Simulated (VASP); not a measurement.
## A series of single points on SnO

System: SnO (4 atoms in the cell).
Method: Kohn-Sham DFT of a periodic cell, PBE, VASP PAW PBE potentials, recommended, no spin polarisation (VASP 6.6.1).

The 7 runs differ only in the geometry, by an even scaling of the cell at fixed fractional positions. The structure derives from a Materials Project entry.

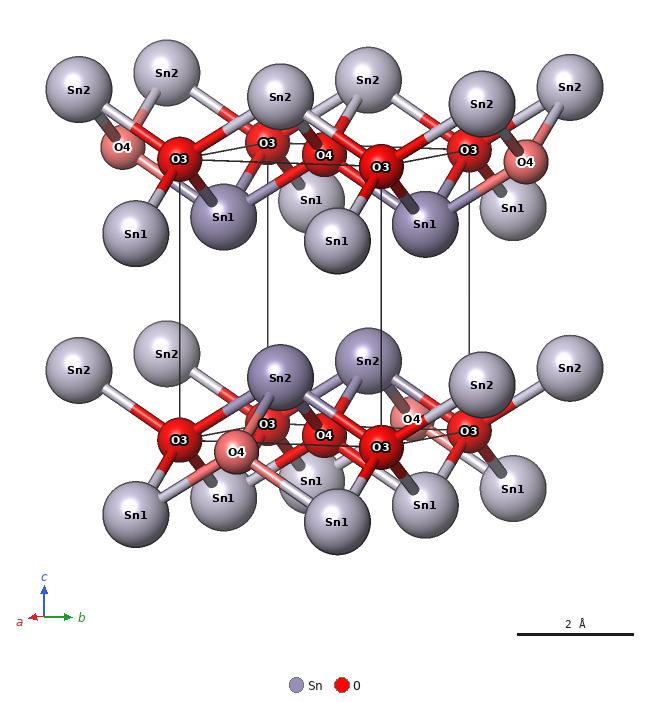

Figure 1. The structure of run 4 (ball-and-stick view of the cell of the calculation, seen at an oblique angle; neighbours outside the cell are drawn fainter; atoms are numbered from 1 in the order of the input).

### INCAR of run 4
```
SYSTEM = SnO
PREC = Accurate
ENCUT = 520
EDIFF = 1E-7
ISMEAR = -1
SIGMA = 0.05
LREAL = .False.
LASPH = .True.
NELM = 80
ALGO = Normal
ISIF = 2
LWAVE = .False.
LCHARG = .False.
GGA = PE
NBANDS = 28
```

### KPOINTS of run 4
```
Automatic mesh
0
Gamma
  7 7 6
  0 0 0
```

### POSCAR of run 4
```
SnO
1.0
    3.8136952200      0.0000000000      0.0000000000
    0.0000000000      3.8136952200      0.0000000000
    0.0000000000      0.0000000000      4.8869133000
Sn O
2 2
Direct
    0.5000000000      0.0000000000      0.7646261400
    0.0000000000      0.5000000000      0.2353738600
    0.0000000000      0.0000000000      0.0000000000
    0.5000000000      0.5000000000      0.0000000000
```

Command:
```bash
cat potpaw_PBE.64/Sn_d/POTCAR potpaw_PBE.64/O/POTCAR > POTCAR
mpirun -np 1 vasp_std > vasp.out
```

Lattice vectors (Å) and fractional positions of run 4:
```
   3.813695    0.000000    0.000000
   0.000000    3.813695    0.000000
   0.000000    0.000000    4.886913
Sn  0.500000  0.000000  0.764626
Sn  0.000000  0.500000  0.235374
O   0.000000  0.000000  0.000000
O   0.500000  0.500000  0.000000
```

Run 6 has the same physical settings and fractional positions; its lattice vectors (Å) are:
```
   3.863881    0.000000    0.000000
   0.000000    3.863881    0.000000
   0.000000    0.000000    4.951222
```

### Results, with one run withheld

```csv
run,volume per atom (Å³),"free energy per atom, from the lowest run given (meV)",pressure (GPa),gap on the mesh (eV)
1,16.703,57.14,10.95,0.16
2,17.058,35.48,8.32,0.24
3,17.414,19.36,5.96,0.31
4,17.769,8.21,3.84,0.38
5,18.125,1.55,1.92,0.45
6,18.480,?,?,?
7,18.835,0.00,−1.38,0.58
```

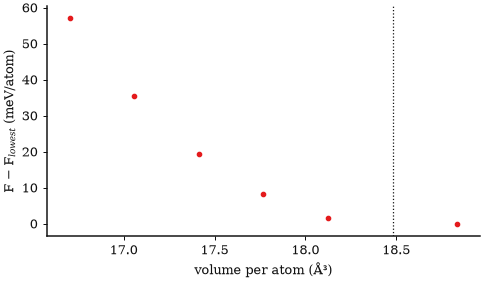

Figure 2. Free energy per atom of the runs given; the dotted line marks run 6.

What should run 6 give?

A cubic polynomial in V^(−2/3) (the Birch–Murnaghan form), fitted to the 6 runs given, misses them by at most 0.02 meV per atom. With x = V^(−2/3) − 0.14764 Å⁻², it reads F = 12.083 + 5362.9 x + 5.4827e+05 x² + 7.0533e+05 x³ (meV per atom). At run 6 it gives −1.04 meV per atom, and the run itself gives −1.06. The slope of the fit gives a pressure −dF/dV of 0.32 GPa there, and the run prints 0.19 GPa. The two needn't agree exactly: the fit is approximate, and the printed stress carries an error of its own. The fit has its minimum at 18.550 Å³ per atom, where V d²F/dV² gives 84.1 GPa. Cell shape and fractional positions are held, so this is the stiffness under even scaling; the relaxed bulk modulus wasn't computed and can be far lower in a crystal of layers, chains or molecules like this one. The gap on the mesh goes, without turning, from 0.16 eV in run 1 to 0.58 eV in run 7; run 6 has 0.52 eV. These are gaps of this functional on this mesh, which can miss the band edges; they aren't the measured gap.

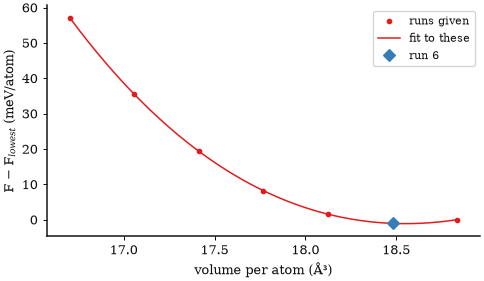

Figure 3. The fit and the withheld run.

### OSZICAR and lines of OUTCAR (run 6)
```
N       E                     dE             d eps       ncg     rms          rms(c)
DAV:   1     0.414574249671E+03    0.41457E+03   -0.19938E+04  2296   0.215E+03
DAV:   2     0.386664303263E+02   -0.37591E+03   -0.36065E+03  2312   0.535E+02
DAV:   3    -0.233924394118E+02   -0.62059E+02   -0.60751E+02  2576   0.181E+02
DAV:   4    -0.264409278054E+02   -0.30485E+01   -0.30322E+01  2500   0.428E+01
DAV:   5    -0.265139192961E+02   -0.72991E-01   -0.72983E-01  2452   0.727E+00    0.117E+01
DAV:   6    -0.227787584398E+02    0.37352E+01   -0.17949E+01  3612   0.457E+01    0.510E+00
DAV:   7    -0.227432216611E+02    0.35537E-01   -0.22287E+00  2640   0.877E+00    0.250E+00
DAV:   8    -0.227289562490E+02    0.14265E-01   -0.30646E-01  2692   0.361E+00    0.809E-01
DAV:   9    -0.227213163027E+02    0.76399E-02   -0.48971E-02  3588   0.212E+00    0.246E-01
DAV:  10    -0.227227944036E+02   -0.14781E-02   -0.82763E-03  2992   0.800E-01    0.161E-01
DAV:  11    -0.227223071781E+02    0.48723E-03   -0.26694E-03  3408   0.446E-01    0.227E-02
DAV:  12    -0.227223414733E+02   -0.34295E-04   -0.29489E-04  2312   0.104E-01    0.307E-02
DAV:  13    -0.227223387394E+02    0.27339E-05   -0.30210E-05  2776   0.448E-02    0.386E-03
DAV:  14    -0.227223385345E+02    0.20488E-06   -0.28262E-06  2664   0.107E-02    0.321E-03
DAV:  15    -0.227223385818E+02   -0.47287E-07   -0.98566E-08  1740   0.240E-03
   1 F= -.22722339E+02 E0= -.22722291E+02  d E =-.943183E-04
[... from OUTCAR:]
  free energy    TOTEN  =       -22.72233858 eV
  energy without entropy =      -22.72224426  energy(sigma->0) =      -22.72229142
 E-fermi :   6.6826     XC(G=0):  -9.9753     alpha+bet :-11.8049
  free  energy   TOTEN  =       -22.7223385818 eV
  energy  without entropy=      -22.7222442635  energy(sigma->0) =      -22.72229142
```

Wall time of the runs with 4 atoms in the input: PBE single point, 69 s; PBE equation of state (6 runs), 64 to 98 s each. They ran on one MPI rank of Intel Xeon Platinum 8488C (Sapphire Rapids). This isn't a like-for-like benchmark. The hosts were shared, so the times are rough.
